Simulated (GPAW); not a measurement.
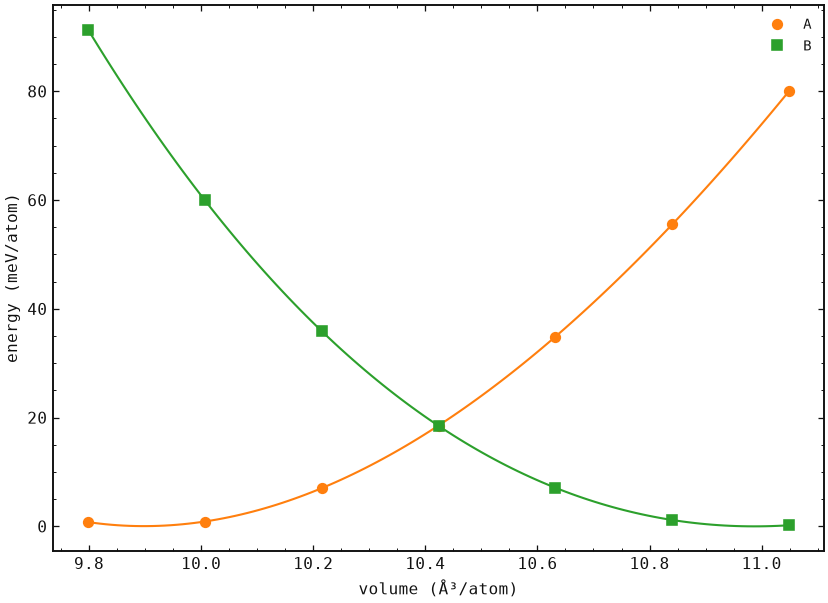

The figure compares two calculations of the energy against volume, each curve from its own zero. The first is for GdAlO₃, space group Pm-3m (No. 221).

The cell holds 5 atoms.

Computed with GPAW 26.7.0: PAW DFT in plane waves, on a grid or in atomic orbitals, collinear spins; energies at scaled volumes of the given cell, shape and fractions fixed, counted from the fit's minimum, third-order Birch-Murnaghan fit. Level: LDA, collinear spin.

- k mesh: 6×6×6
- occupations: Fermi–Dirac
- smearing width: 0.05 eV
- potentials: GPAW PAW data sets (gpaw data 1.2.1)
- wave cutoff: 800 eV
- program settings: basis pw

In the second, the level changes from LDA to TASK. The second calculation uses k mesh 5×5×5.

Which of A and B is the second calculation, and what did the change do?

B. The equilibrium volume rises from 9.90 to 10.99 Å³/atom (+11 %) and the bulk modulus falls from 233 to 188 GPa (−19 %).

For LDA, limits of the calculation: compensation charges of f shells cut short.

For TASK, limits of the calculation: compensation charges of f shells cut short; the fit and the printed pressures may not fully agree, or the minimum may lie near the end of the range.

V0 and the bulk modulus come from third-order Birch–Murnaghan fits.

Wall-clock times with 5 atoms in the input: LDA equation of state, 12 min on one thread of Arm Neoverse V2; TASK equation of state, 13 min on one thread of AMD EPYC 7B13 (Zen 3). The times give a sense of scale, and aren't a controlled comparison. The hosts were shared with other jobs.
